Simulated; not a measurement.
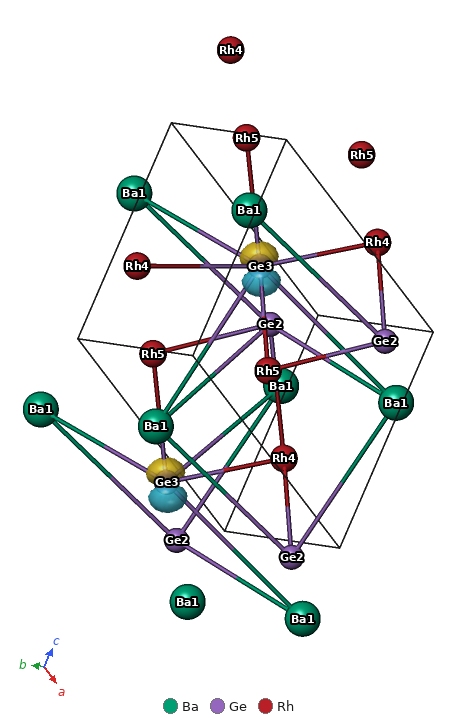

BaGe2Rh2: one atom of the 5-atom cell (and its periodic copies) was moved a little. Density after less density before, yellow at +4 and cyan at −4 e/Å³, seen at an oblique angle; cell a = 6.84 Å, b = 6.84 Å, c = 6.84 Å, α = 144.36°, β = 144.36°, γ = 51.29°. The lobes lie largely inside the PAW sphere, where the density is a smoothed one.

Space group I4/mmm; the calculation finds a residual pressure of about 2 GPa at this fixed cell. The cell comes from a database of computed structures, not from a measurement. Not relaxed before the move (largest force component 0.4 eV/Å).

Method: DFT PBE, scalar-relativistic, plane waves, PAW.

Which atom moved, and which way?

Ge3 moved towards the yellow lobe, upwards in the picture. In the run the shift was 0.10 Å along [0 1 1] in the axes of the cell drawn.

What restoring force does the calculation give for this move?

The force on it changes by 1.01 eV/Å along the move, against it: a stiffness of about 10 eV/Å² for this sublattice shift.

Timing: of two timed runs behind this (inputs of 5 atoms), the shorter took 82 s of wall time and the longer 4.4 min, on 2 threads of Arm Neoverse N1. The hosts were shared, so the times are rough. The program was a development build.
